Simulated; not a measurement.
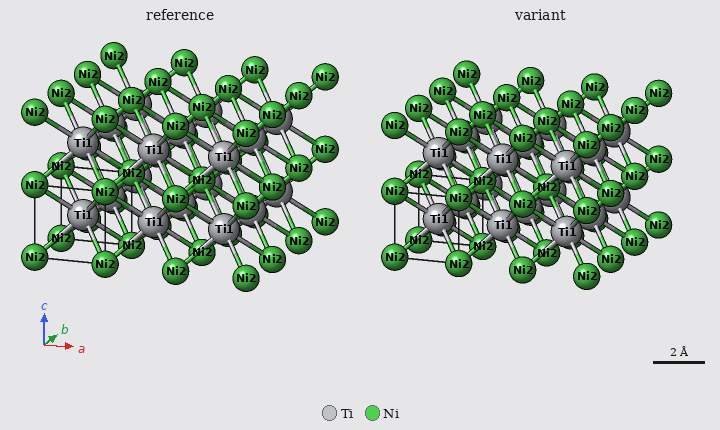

Left: solid TiNi (set up in Pm-3m). Right: the same structure after one change, at the same scale. A ball-and-stick model of the cell of the calculation, repeated 3 × 3 × 2 with one cell outlined, seen slightly off an axis.

All numbers below come from an electronic-structure code, DFT r2SCAN, scalar-relativistic, plane waves, PAW. (plane-wave cutoff 500 eV; occupations gaussian; smearing width 0.1 eV) The k-mesh is chosen for each cell (14×14×14, 16×16×16). Spin polarisation is switched on in some of the runs only.

The crystal is put under a hydrostatic pressure of 90 GPa. Cell and atoms are relaxed at that pressure.

Question: What does the change do?

Answer: It costs 734 meV per atom. (The two runs use different k-meshes.) Pressure: 0.0 GPa before, 90.0 GPa after. It is metallic before and after. The volume changes by −25.1 %, with a = b = c 2.989 → 2.715 Å (−9.2 %). The atoms keep their places relative to the cell (all moves are under 0.005 Å). Near-neighbour distances before and after: Ni–Ti 2.588 → 2.351 Å. The space group stays Pm-3m (No. 221).

Of two of the runs behind this (inputs of 2 atoms), the shorter took 28 s of wall time and the longer 2 min, on one thread of Arm Neoverse V2. For example: r2SCAN cell relaxation, 2 min. The hosts were shared, so the times are rough. The program was a development build.
